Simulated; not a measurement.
**Al15ZnO24: single-point calculation (part 2 of 2)**

Continued. System: Al15ZnO24 (defect cell, 40 atoms in the cell). Method: DFT PBE, scalar-relativistic, plane waves, PAW, spin-polarised; cutoff 420 eV, 3×3×3 k-mesh, Gaussian smearing of 0.05 eV, collinear spins. The structure derives from a Materials Project entry.

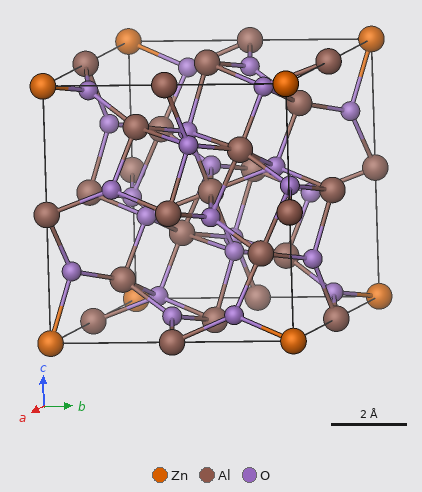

Figure 1. The structure as given in the input (ball-and-stick view of the cell of the calculation, seen slightly off an axis). An atom can appear more than once, as a periodic image.

### What the program printed, continued
```
--- Forces (eV/Å), atoms counted from 1 ---
  atom   1  Zn    -0.00314460     0.00252527     0.00176606
  atom   2  Al     0.00037057    -0.00028105     0.00122842
  atom   3  Al    -0.00548112    -0.00343820    -0.00124332
  atom   4  Al     0.00184956     0.00010073    -0.00594998
  atom   5  Al     0.00004970    -0.00500683     0.00296371
  atom   6  Al     0.00379070    -0.00111254     0.00175579
  atom   7  Al    -0.00096839     0.00714917    -0.00296102
  atom   8  Al    -0.01091251     0.00269767     0.00444400
  atom   9  Al     0.00095634     0.00222335    -0.01373937
  atom  10  Al     0.00357936     0.01358236     0.00086954
  atom  11  Al     0.01488212    -0.01363316     0.00044054
  atom  12  Al    -0.01114556    -0.01219796    -0.00945250
  atom  13  Al     0.00205113    -0.00068366     0.00783491
  atom  14  Al     0.00587569    -0.01782741    -0.01455975
  atom  15  Al    -0.01296342     0.01191085    -0.00293697
  atom  16  Al     0.00696973     0.00889547     0.00528199
  atom  17  O     -0.00530919     0.00157946    -0.00188594
  atom  18  O      0.00094425     0.00156853    -0.00101938
  atom  19  O      0.01067259    -0.00348887     0.00158621
  atom  20  O     -0.00303231    -0.00283588    -0.00493106
  atom  21  O     -0.00037009    -0.00666993     0.00073653
  atom  22  O     -0.00362198    -0.00676504     0.00118191
  atom  23  O     -0.00649190    -0.00202079    -0.00004642
  atom  24  O      0.00884483     0.00616029     0.00348593
  atom  25  O     -0.00298845     0.00310881     0.00521224
  atom  26  O      0.00050529    -0.00385684    -0.00013685
  atom  27  O     -0.00930431     0.00137084     0.00158575
  atom  28  O      0.00550126     0.00725102     0.00066118
  atom  29  O      0.00122980    -0.00192591    -0.00328593
  atom  30  O     -0.00352159     0.00318978     0.00296492
  atom  31  O      0.00262529    -0.00054080     0.00216895
  atom  32  O      0.00835413     0.00305983    -0.00033084
  atom  33  O      0.00338044     0.00203451    -0.00249610
  atom  34  O     -0.00107578     0.00465492     0.00235587
  atom  35  O      0.00019945     0.00402271     0.00073238
  atom  36  O     -0.00589636    -0.00674222     0.00323924
  atom  37  O      0.00434495    -0.00103276     0.00649514
  atom  38  O      0.00137742    -0.00132477    -0.00014433
  atom  39  O     -0.00490102     0.00458759     0.00089013
  atom  40  O      0.00278616    -0.00027291     0.00522546
  max |Σ_I F_I| component: 1.56e-5 eV/Å
--- Band table (eV; the first three rows and the last of 28) ---
  k-point 0 ↑: bands = ["-12.1094", "-10.9012", "-10.9010", "-10.8677", "-10.8663", "-10.8533", "-10.7518", "-9.9767", "-9.8895", "-9.8885", "-9.8099", "-9.8090", "-9.7853", "-9.6376", "-9.5031", "-9.5010", "-9.5002", "-9.4322", "-9.4316", "-9.3897", "-9.3896", "-9.2162", "-9.2153", "-9.1835", "0.4238", "0.7352", "0.7356", "0.9724", "1.3630", "1.3651", "1.5627", "1.7663", "1.9768", "1.9778", "2.0194", "2.0202", "2.0951", "2.0957", "2.1023", "2.1581", "2.4444", "2.4449", "2.5370", "2.5377", "2.5666", "2.6063", "2.9377", "2.9387", "3.0377", "3.2584", "3.2664", "3.2669", "3.3632", "3.3634", "3.8114", "3.9271", "3.9274", "3.9410", "4.1884", "4.2154", "4.2162", "4.3844", "4.7725", "4.7733", "4.8521", "4.8982", "4.9079", "4.9081", "5.2555", "5.2561", "5.2644", "5.3973", "5.3978", "5.4176", "5.4434", "5.5080", "5.5084", "5.7684", "5.7686", "5.9216", "6.0447", "6.0452", "6.0477", "6.0483", "6.1746", "6.1747", "6.1968", "6.3842", "6.4093", "6.4099", "6.5492", "6.5496", "6.5998", "6.6002", "6.6066", "6.8063", "7.0431", "7.0489", "7.0491", "7.2026", "7.2042", "13.1251", "15.9658", "16.1765", "16.5819", "16.5840", "16.5852", "16.6880", "16.6894", "17.0998", "17.3425", "17.3432", "17.3508", "17.3512", "17.4949", "17.6849"]
  k-point 1 ↑: bands = ["-11.9468", "-11.4921", "-10.9602", "-10.9157", "-10.7107", "-10.6542", "-10.2505", "-10.1822", "-10.0783", "-9.8995", "-9.8258", "-9.7969", "-9.7741", "-9.6958", "-9.6305", "-9.5851", "-9.4448", "-9.3842", "-9.3512", "-9.3253", "-9.2870", "-9.2119", "-9.1972", "-9.1929", "0.5774", "0.7546", "0.8723", "1.1297", "1.3310", "1.3723", "1.4277", "1.5953", "1.7295", "1.7664", "1.8734", "1.8994", "1.9693", "2.1606", "2.2090", "2.2264", "2.2788", "2.3295", "2.4540", "2.5057", "2.5956", "2.7268", "2.8190", "2.9620", "3.1235", "3.1876", "3.2561", "3.3464", "3.4260", "3.6613", "3.7889", "3.9536", "4.0318", "4.1448", "4.2377", "4.2825", "4.4322", "4.6399", "4.6601", "4.7504", "4.8426", "4.8851", "4.9914", "5.0536", "5.1302", "5.1442", "5.3014", "5.3810", "5.4448", "5.4937", "5.5466", "5.5813", "5.6302", "5.6627", "5.7678", "5.8248", "5.8805", "5.9158", "6.0153", "6.1059", "6.1255", "6.1758", "6.1981", "6.3177", "6.3366", "6.4094", "6.4829", "6.5687", "6.6111", "6.6453", "6.6808", "6.7477", "6.8461", "6.9318", "7.0189", "7.1883", "7.2335", "13.8549", "15.3044", "16.3265", "16.4842", "16.5121", "16.6869", "16.8852", "16.8925", "17.0561", "17.1061", "17.1676", "17.3837", "17.4355", "17.5099", "17.5575"]
  k-point 2 ↑: bands = ["-11.9468", "-11.4921", "-10.9597", "-10.9162", "-10.7108", "-10.6546", "-10.2501", "-10.1815", "-10.0789", "-9.9001", "-9.8248", "-9.7968", "-9.7743", "-9.6962", "-9.6305", "-9.5854", "-9.4448", "-9.3841", "-9.3508", "-9.3257", "-9.2871", "-9.2112", "-9.1977", "-9.1929", "0.5772", "0.7546", "0.8725", "1.1299", "1.3310", "1.3728", "1.4272", "1.5955", "1.7285", "1.7655", "1.8737", "1.8998", "1.9693", "2.1608", "2.2090", "2.2264", "2.2791", "2.3295", "2.4541", "2.5057", "2.5951", "2.7266", "2.8193", "2.9619", "3.1237", "3.1879", "3.2563", "3.3464", "3.4260", "3.6612", "3.7890", "3.9538", "4.0321", "4.1444", "4.2379", "4.2827", "4.4319", "4.6400", "4.6602", "4.7508", "4.8419", "4.8853", "4.9913", "5.0534", "5.1302", "5.1436", "5.3019", "5.3808", "5.4448", "5.4934", "5.5463", "5.5820", "5.6298", "5.6628", "5.7671", "5.8249", "5.8808", "5.9161", "6.0155", "6.1062", "6.1249", "6.1762", "6.1984", "6.3172", "6.3366", "6.4097", "6.4826", "6.5691", "6.6111", "6.6450", "6.6810", "6.7475", "6.8463", "6.9321", "7.0189", "7.1874", "7.2343", "13.8548", "15.3042", "16.3269", "16.4830", "16.5132", "16.6869", "16.8860", "16.8920", "17.0557", "17.1064", "17.1671", "17.3842", "17.4360", "17.5098", "17.5578"]
  k-point 13 ↓: bands = ["-11.5815", "-11.5144", "-11.1736", "-11.1451", "-10.6037", "-10.5028", "-10.3571", "-10.2335", "-9.9802", "-9.9091", "-9.6869", "-9.6674", "-9.5905", "-9.5761", "-9.5353", "-9.4847", "-9.3719", "-9.3269", "-9.2978", "-9.2374", "-9.2175", "-9.1890", "-9.1679", "-9.1575", "0.7411", "0.8653", "0.9162", "1.0429", "1.0961", "1.1785", "1.2622", "1.7063", "1.7214", "1.8324", "1.8844", "2.0076", "2.0575", "2.1220", "2.2926", "2.3080", "2.4729", "2.5161", "2.5564", "2.5740", "2.7148", "2.7376", "2.9758", "3.0929", "3.1517", "3.3199", "3.3910", "3.5427", "3.5844", "3.7263", "3.9252", "4.0308", "4.1749", "4.2703", "4.3320", "4.4269", "4.4501", "4.6590", "4.6746", "4.7433", "4.7901", "4.8788", "4.9587", "5.0371", "5.1109", "5.1430", "5.2819", "5.4121", "5.4721", "5.4936", "5.5149", "5.5431", "5.6985", "5.7624", "5.8140", "5.8866", "5.9034", "5.9595", "6.0703", "6.0765", "6.1328", "6.1711", "6.2310", "6.2463", "6.3427", "6.4453", "6.5117", "6.7053", "6.7315", "6.7878", "6.8133", "6.8938", "6.9227", "6.9408", "7.0194", "7.4339", "7.4665", "14.9807", "15.5060", "15.8350", "15.9982", "16.1545", "16.5840", "16.5979", "16.8248", "16.8611", "16.9563", "17.1749", "17.2070", "17.2789", "17.4824", "17.7582"]
--- Löwdin populations: 40 sites ---
  site symbol       q [e]    m [muB]
     0     Zn     10.3229     0.1245
     1     Al      1.7182    -0.0013
     2     Al      1.7183    -0.0012
     3     Al      1.7183    -0.0012
     4     Al      1.7071    -0.0005
     5     Al      1.7121    -0.0033
     6     Al      1.7122    -0.0033
     7     Al      1.7121    -0.0033
     8     Al      1.7017    -0.0002
     9     Al      1.7203    -0.0038
    10     Al      1.7202    -0.0038
    11     Al      1.7202    -0.0038
    12     Al      1.7018    -0.0002
    13     Al      1.7205    -0.0038
    14     Al      1.7203    -0.0038
    15     Al      1.7203    -0.0038
    16      O      6.7972     0.0066
    17      O      6.8323     0.1129
    18      O      6.7921     0.0170
    19      O      6.7946     0.0152
    20      O      6.7973     0.0065
    21      O      6.7946     0.0152
    22      O      6.8317     0.1144
    23      O      6.7921     0.0171
    24      O      6.7972     0.0066
    25      O      6.7921     0.0169
    26      O      6.7946     0.0153
    27      O      6.8315     0.1149
    28      O      6.7973     0.0065
    29      O      6.7921     0.0168
    30      O      6.7945     0.0153
    31      O      6.8314     0.1149
    32      O      6.7973     0.0065
    33      O      6.7946     0.0151
    34      O      6.8317     0.1143
    35      O      6.7920     0.0172
    36      O      6.7972     0.0066
    37      O      6.8324     0.1129
    38      O      6.7920     0.0170
    39      O      6.7945     0.0152
  spilling = 0.008255 (of n_electrons = 201.000000)
--- Band densities, each state counted as filled ---
  window                                       electrons  max residual (eV)  cut levels
  e_range: [-0.25, 0.25]             0.666667 + 2.000000             2.7e-6           0
  e_range: [-1.2, 0]               13.259259 + 13.000000             2.5e-6           0
  e_range: [0, 1.2]                  0.000000 + 0.962963             2.7e-6           0
```

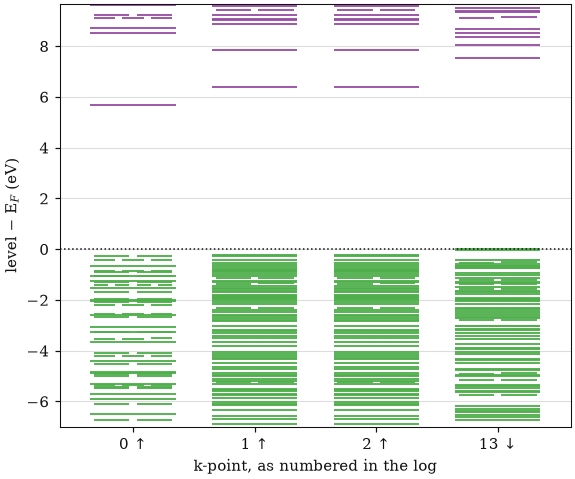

Figure 2. Kohn–Sham levels near the Fermi level (dotted) at the few k-points that the log prints; levels within 0.02 eV of each other stand side by side. The system is metallic on the full mesh.

### Results in brief

- outcome: converged
- electrons treated: 201
- free energy: −25050.7223 eV
- Fermi energy: 7.463 eV
- gap on the k-point mesh: none (metallic)
- net moment of the cell: 1.00 μB
- integrated absolute moment: 1.09 μB
- largest force (length of the vector): 0.024 eV/Å
- hardware: 4 threads of Arm Neoverse V2, 24 GiB of memory available, shared host
- wall time: 43 s (CPU time 2.8 min)
- peak memory: 1.5 GiB

Notes on the run: no lower state was ruled out.
